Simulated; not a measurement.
**ZnGa2Se4: densities and their changes**

Space group I-4; the calculation finds a residual pressure of about 2 GPa at this fixed cell. The cell comes from a database of computed structures, not from a measurement.

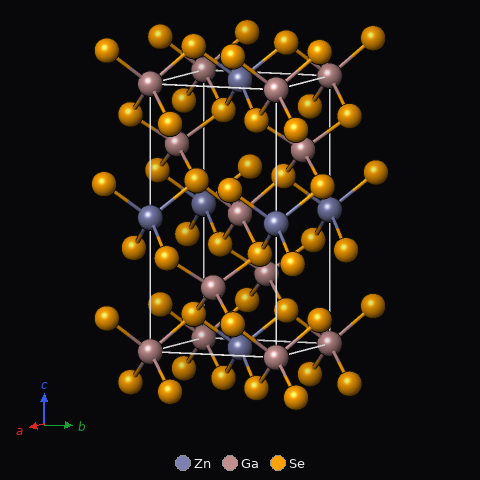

The conventional cell.

The calculation's input:

```
crystal:
  lattice:
    - [5.561477521, 0.0, 0.0]
    - [0.0, 5.561477521, 0.0]
    - [-2.7807387605, -2.7807387605, 5.4766106564]
  atoms:
    - { symbol: Zn, position: [0.5, 0.5, 0.0] }
    - { symbol: Ga, position: [0.75, 0.25, 0.5] }
    - { symbol: Ga, position: [0.0, 0.0, 0.0] }
    - { symbol: Se, position: [0.12505718, 0.63212462, 0.73563009] }
    - { symbol: Se, position: [0.89649453, 0.87494282, 0.26436991] }
    - { symbol: Se, position: [0.61057291, 0.10350547, 0.73563009] }
    - { symbol: Se, position: [0.36787538, 0.38942709, 0.26436991] }
basis:
  ecutwfc: 500
  fft_grid_basis: typed
kpoints:
  mp_grid: { grid: [6, 6, 6] }
hamiltonian:
  xc: pbe
  pseudopotentials: { kind: paw }
scf:
  occupations: { method: gaussian, width: 0.05 }
output:
  forces: true
  stress: true
  eigenvalues: true
  bader: true
  write_density: true
  volumetric_format: npy
  elf: true
```

Command:

```sh
dft run input.yaml --threads 2 --pin off --max-ram 4096MiB --backend cpu --events-out ev --progress --plain --runs-dir out
```

The picture shows the conventional cell (a = 5.56 Å, b = 5.56 Å, c = 10.95 Å, α = 90.00°, β = 90.00°, γ = 90.00°).

These are results of an electronic-structure code, DFT PBE, scalar-relativistic, plane waves, PAW, not measurements.

Core electrons are frozen (PAW), so the maps are meaningful between the atoms, not at the nuclei.

## 1. Bonding charge

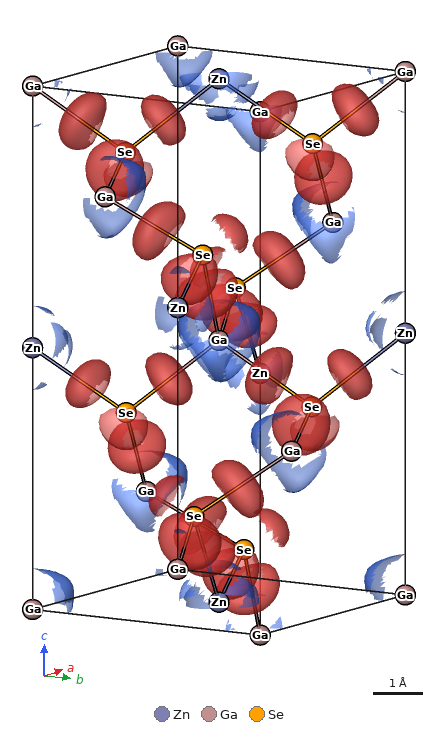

Density of the crystal less the sum of free-atom densities: red surfaces at +0.05 and blue ones at −0.05 e/Å³, in the conventional cell seen at an oblique angle (the regions close to the nuclei are left out). Cores are masked to 0.8 Å (Zn), 0.8 Å (Ga) and 0.8 Å (Se).

What does the deformation density say about the bonding?

Ga–Se (2.42 Å): Δρ is +0.12 e/Å³ at the midpoint, where it peaks: a build-up of bond charge.
Se–Zn (2.47 Å): Δρ is +0.09 e/Å³ at the midpoint, with a peak of 0.11 e/Å³ 1.0 Å from Se: charge gathers in the bond, as in covalent bonding.
Over the whole cell, outside the masked cores, the largest gain, 0.13 e/Å³, lies 1.1 Å from a selenium nucleus and 1.3 Å from a gallium one, and the largest loss lies at the edge of the masked core of Ga.
The rearranged charge, half the integral of |Δρ|, is about 0.22 e an atom.
Bader charges: Zn +0.73, Ga +0.98 and Se −0.67 e.

## 2. States by energy

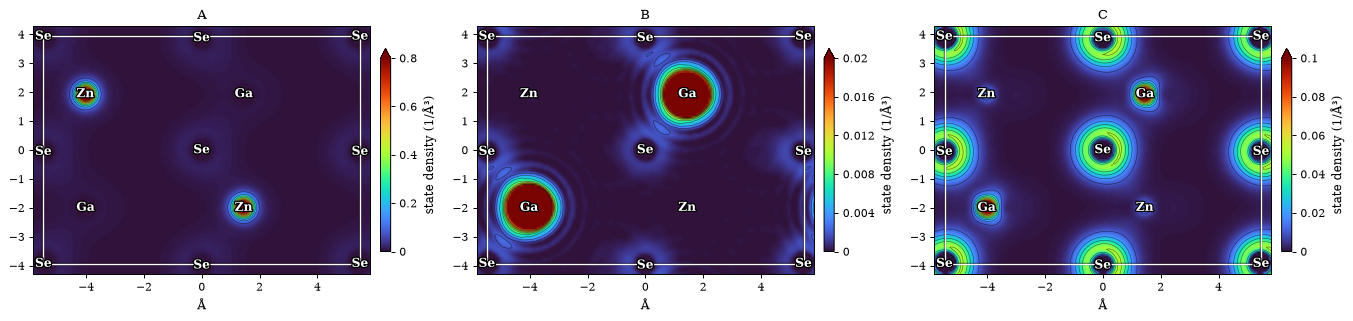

ZnGa2Se4: densities of the states in three energy windows, on the (11̄0) plane of the conventional cell.

Match the panels to the energy ranges (zero at the valence-band maximum): −14.67 to −14.35 eV, −13.5 to −11.7 eV and −6.8 to 0.0 eV.

Panel A: −6.8 to 0.0 eV, the whole upper valence band, mainly Se 4p (55 %) and Zn 3d (30 %).
Panel B: −14.67 to −14.35 eV, a separate group of bands (semicore or deep states), mainly Ga 3d (over 95 %).
Panel C: −13.5 to −11.7 eV, a separate group of bands, mainly Se 4s (75 %) and Ga 4p (10 %).
The characters are Löwdin shares on a minimal set of atomic orbitals.

## 3. Another level of theory

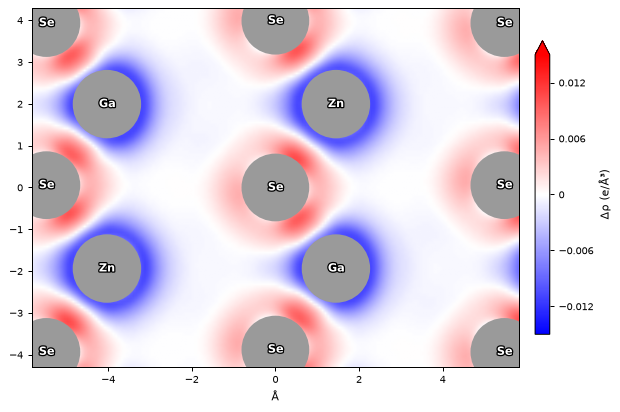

ZnGa2Se4: difference of two self-consistent densities at the same geometry, ρ(r2SCAN) − ρ(PBE), on the (11̄0) plane of the conventional cell. Grey discs cover the cores, where the PAW densities can't be compared. Cores are masked to 0.8 Å (Zn), 0.8 Å (Ga) and 0.8 Å (Se).

Both runs: unnamed code, scalar-relativistic, plane waves and PAW, same cutoff, k-points and PAW files (made with PBE).

How does the change of level move the electrons?

Against PBE, and outside the masked cores, the largest gain lies at the edge of the masked core of Se, and the largest loss lies at the edge of the masked cores of Zn and Ga.
Bader charges are Zn +0.73, Ga +0.98 and Se −0.67 e with PBE and Zn +0.82, Ga +1.08 and Se −0.74 e with r2SCAN.
At this volume the pressure is 2 GPa with PBE and 0 GPa with r2SCAN.
The gap on the mesh is 1.54 eV with PBE and 2.04 eV with r2SCAN.

Time and hardware: 3 timed runs behind this (inputs of 7 atoms) took 40 s to 2.1 min of wall time each, on 2 threads of Arm Neoverse N1. The hosts were shared, and the program was a development build.
